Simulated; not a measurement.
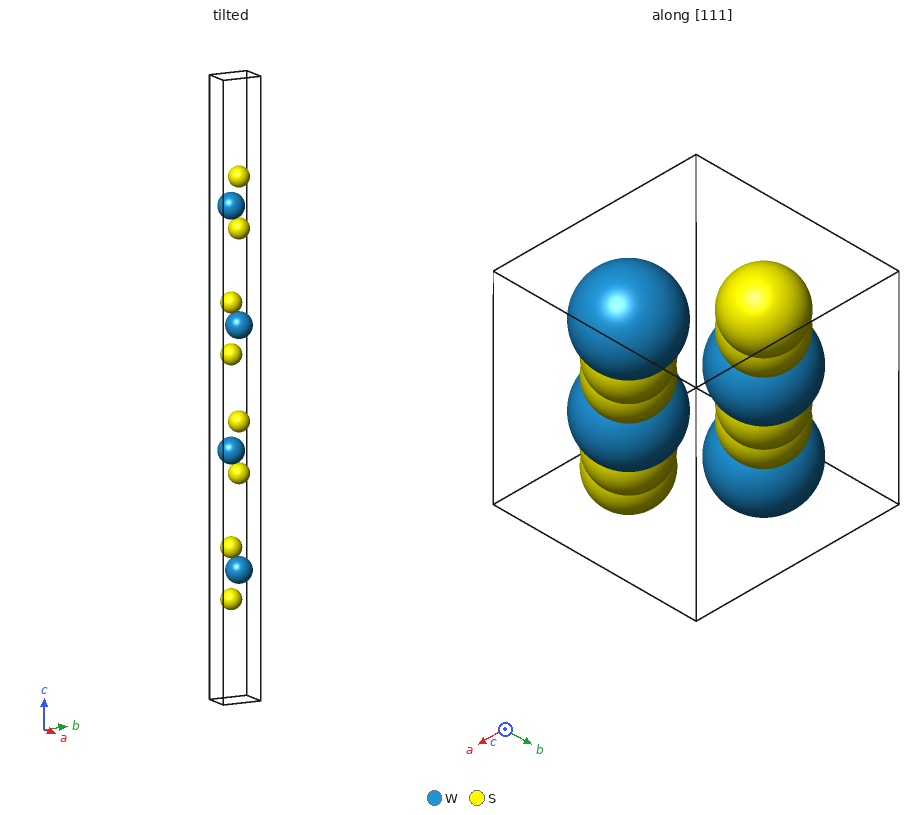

Crystal structure, spheres-only style, seen slightly off an axis and along [111]. Thin lines show the simulation cell, with boundary atoms drawn in all their periodic places.

Chemical formula WS2. The cell has 12 atoms, namely 4 W, 8 S. Each W atom is coordinated by six S in a trigonal prismatic arrangement. S is coordinated by three W in a trigonal pyramidal arrangement. Some metal-metal contacts may not be counted.

It goes back to a structure listed in the Materials Project. This is the structure after a relaxation with DFT PBE, scalar-relativistic, plane waves, PAW.

Timing: a run of the PBE cell relaxation behind this (12 atoms in its input) took 97 s (wall time) on 4 threads of Intel Xeon Platinum 8375C (Ice Lake), with a peak memory of 1.1 GiB. The host was shared, and the program was a development build.
